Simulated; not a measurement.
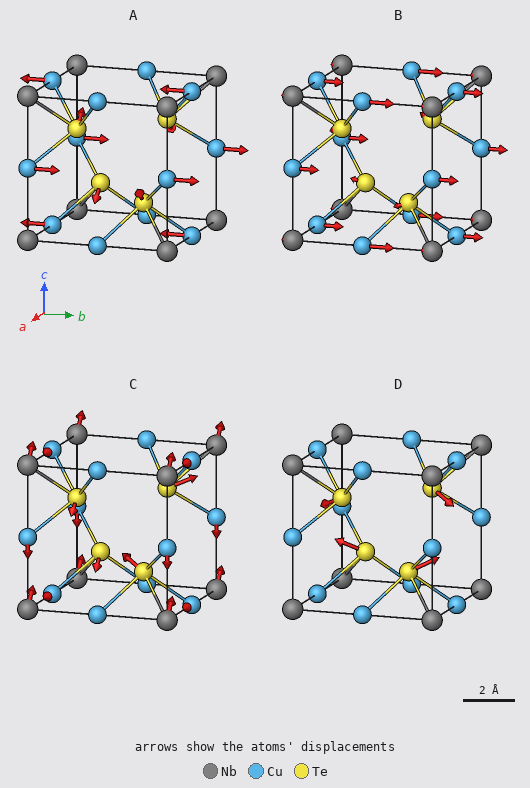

Four optical modes of crystalline NbCu$_{3}$Te$_{4}$ at the zone centre, in no order (one member of each degenerate set). Displacements are drawn as red arrows; their common scale and sign are arbitrary. The picture is a ball-and-stick view of the cell of the calculation, seen slightly off an axis.

These are results of DFT PBEsol, scalar-relativistic, plane waves, PAW, not measurements. Set-up: plane-wave cutoff 420 eV; k-point mesh 6 × 6 × 6; occupations gaussian; smearing width 0.05 eV; no spin polarisation.

Frequencies are those without the non-analytic (LO–TO) term.

**Order them from the lowest to the highest frequency (imaginary ones first).**

A (63 cm⁻¹), C (100 cm⁻¹), D (132 cm⁻¹), B (179 cm⁻¹). A, T₁: The Nb atoms stay at rest; atoms of one kind move against one another, with no net shift of any sublattice; it mainly bends the Nb–Te, Cu–Te bonds; the kinetic energy is shared as Te 65 %, Cu 35 %. C, T₂: It mainly bends the Nb–Te, Cu–Te bonds; the kinetic energy is shared as Te 78 %, Nb 12 %, Cu 10 %. D, E: The Nb and Cu atoms stay at rest; atoms of one kind move against one another, with no net shift of their sublattice; it stretches short Cu–Te bonds (2.58 Å). B, T₂: The kinetic energy is shared as Cu 72 %, Te 27 %, Nb 1 %.

The PBEsol phonon run behind this took 5.5 min of wall time on 2 threads of Arm Neoverse V2, with a peak memory of 1.5 GiB. Launch command: `dft run input.yaml --threads 2 --pin off --max-ram 5120MiB --backend cpu --events-out ev --progress --plain --runs-dir out`. The host was shared with other jobs. The program was a development build.
